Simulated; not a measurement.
Consider CsAu.

```
CELL_PARAMETERS angstrom
4.31441 0.00000 0.00000
0.00000 4.31441 0.00000
0.00000 0.00000 4.14664
ATOMIC_POSITIONS crystal
Cs 0.50000 0.50000 0.50000
Au 0.00000 0.00000 0.00000
```

Space group P4/mmm; changed on purpose from its base cell (uniaxial strain along c, a, b and atoms relaxed: -3.0 %).

All numbers below come from DFT r2SCAN, scalar-relativistic, plane waves, PAW.

**What can the converged valence pseudo-density and electron localisation function tell about the bonding?**

Cs–Au (3.69 Å): ρ is about 0.07 e/Å³ halfway; the ELF is about 0.05 at the midpoint (no shared electron pair shows on this line).

**Metal or insulator at this level of theory?**

It is gapped, with a Kohn–Sham gap of 1.3 eV at the computed k-points, an upper bound to the gap of this method.

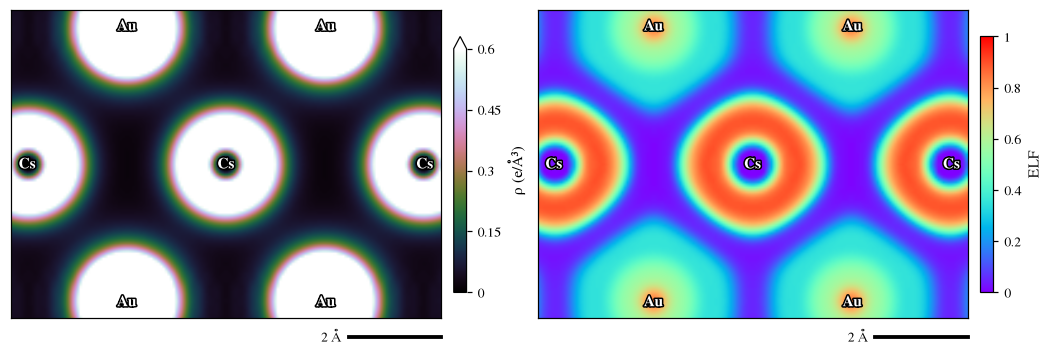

Computed valence pseudo-density and electron localisation function on the (011̄) plane of the conventional cell, in this order. 

Core electrons are frozen (PAW), and the valence fields are smoothed inside the atomic spheres.

Run time: the r2SCAN cell relaxation behind this (2 atoms in its input) needed 30 s on one thread of Arm Neoverse V2, with a peak memory of 0.53 GiB. The command was `dft run input.yaml --threads 1 --pin off --max-ram 2560MiB --backend cpu --events-out ev --progress --plain --runs-dir out`. The host was shared with other jobs. The program was a development build.
